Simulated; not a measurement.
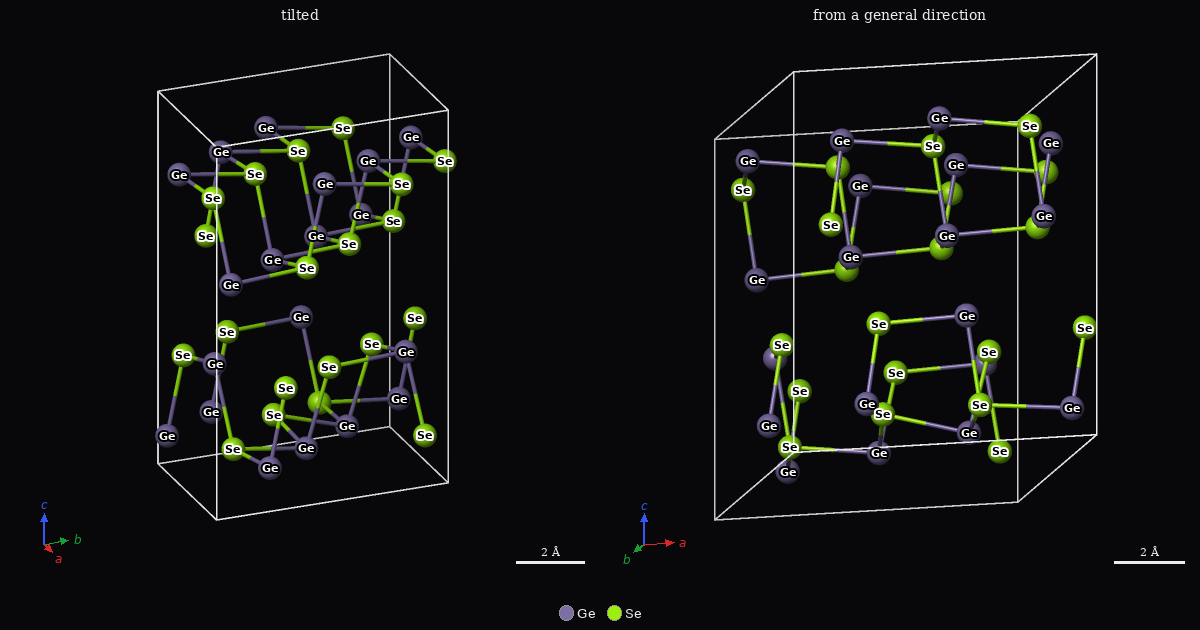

Ball-and-stick drawing of the structure, looking slightly off an axis and from a general direction. The wireframe shows the supercell. The host is GeSe, in a cell of 32 sites, and the cell is neutral.

What defect is present?

A germanium vacancy. Around the empty site lie three Se at about 2.3 to 2.6 Å.

Theory: DFT PBE, scalar-relativistic, plane waves, PAW. Numerical settings: a plane-wave cutoff of 420 eV, k-grid 2×2×2, Gaussian smearing of 0.01 eV, collinear spins.

Does the defective cell carry a moment?

No net moment in this solution.

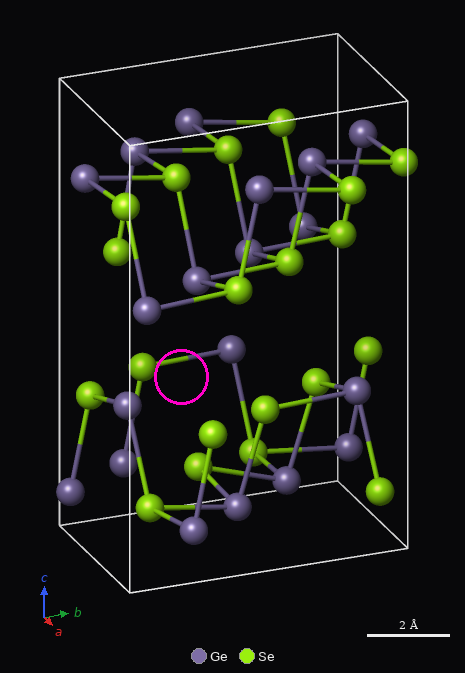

The same cell with a ring at the defect's site.

The atoms were relaxed in the host's cell with the program, DFT PBE, scalar-relativistic, plane waves, PAW.

Run time: the PBE relaxation behind this (31 atoms in its input) took 7.1 min of wall time on 4 threads of Intel Xeon Platinum 8259CL (Skylake/Cascade Lake), with a peak memory of 4.4 GiB. The machine was shared with other jobs. The program was a development build.
